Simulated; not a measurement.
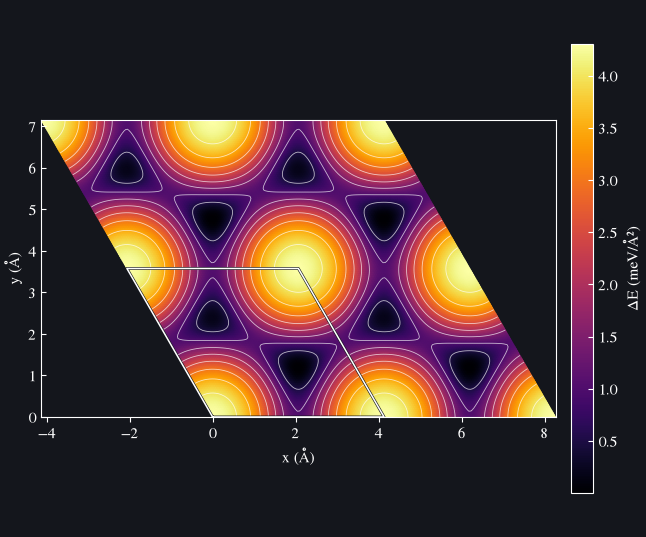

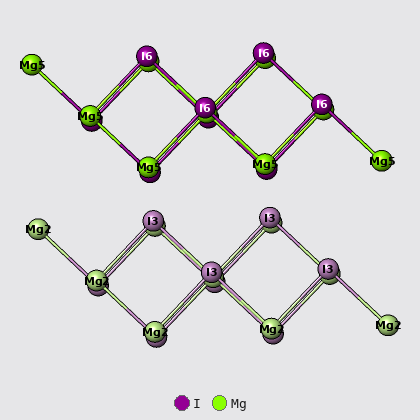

Energy landscape of a bilayer of two MgI₂ sheets (1T type) (6 atoms in the cell). 
- The upper layer of a bilayer is slid over the lower one; relaxed at each slide: the heights of all atoms; the origin of the map has I4 above I3.
- Places are given modulo a cell vector. The map is drawn in real space over the plane of the slide.
- Grid: 6 × 6 points; 10 points were computed and 26 follow by symmetry.
- Energies are in meV/Å², from the lowest grid point.
- These are results of DFT PBE+D3(BJ), scalar-relativistic, plane waves, PAW, not measurements. Settings: cutoff 420 eV, k-mesh 9×9×1, gaussian smearing 0.05 eV, no spin polarisation.

In the figure: a smooth colour map with a few white contour lines, the outline of one cell of the 2 × 2 shown. Between grid points the surface is interpolated. The second picture is the structure at the lowest point; the lower layer is drawn fainter.

Question: Summarise what can be read from the map.

Answer: The lowest grid point is at (4/6, 2/6) of the cell vectors. There is a further well near (2/6, 4/6) of the cell vectors (0.19 meV/Å² above the lowest at that grid point). The highest grid point, (0/6, 0/6) of the cell vectors, lies 4.31 meV/Å² above the lowest. On the interpolated surface the easiest way out of the lowest well to the well at (2/6, 4/6) of the cell vectors passes a barrier of about 1 meV/Å². Facing atoms of the upper layer at the lowest point: I above I of a deeper plane, the Mg behind them above Mg; at the highest: I above I, the Mg behind them above I. The relaxed distance between the facing planes is 3.49 Å at the lowest and 4.16 Å at the highest point.

Grid values (meV/Å²):

| second ↓, first → | 0/6 | 1/6 | 2/6 | 3/6 | 4/6 | 5/6 |
| --- | --- | --- | --- | --- | --- | --- |
| 5/6 | 3.86 | 2.90 | 1.13 | 1.13 | 2.90 | 3.86 |
| 4/6 | 2.41 | 1.13 | 0.19 | 1.13 | 2.41 | 2.87 |
| 3/6 | 1.03 | 1.13 | 1.13 | 1.03 | 1.03 | 1.03 |
| 2/6 | 2.41 | 2.90 | 2.41 | 1.03 | 0.00 | 1.03 |
| 1/6 | 3.86 | 3.86 | 2.87 | 1.03 | 1.03 | 2.87 |
| 0/6 | 4.31 | 3.86 | 2.41 | 1.03 | 2.41 | 3.86 |

The whole map (10 points run) took 20 min on 1 thread of Intel(R) Xeon(R) 6975P-C (Granite Rapids), on a shared host.
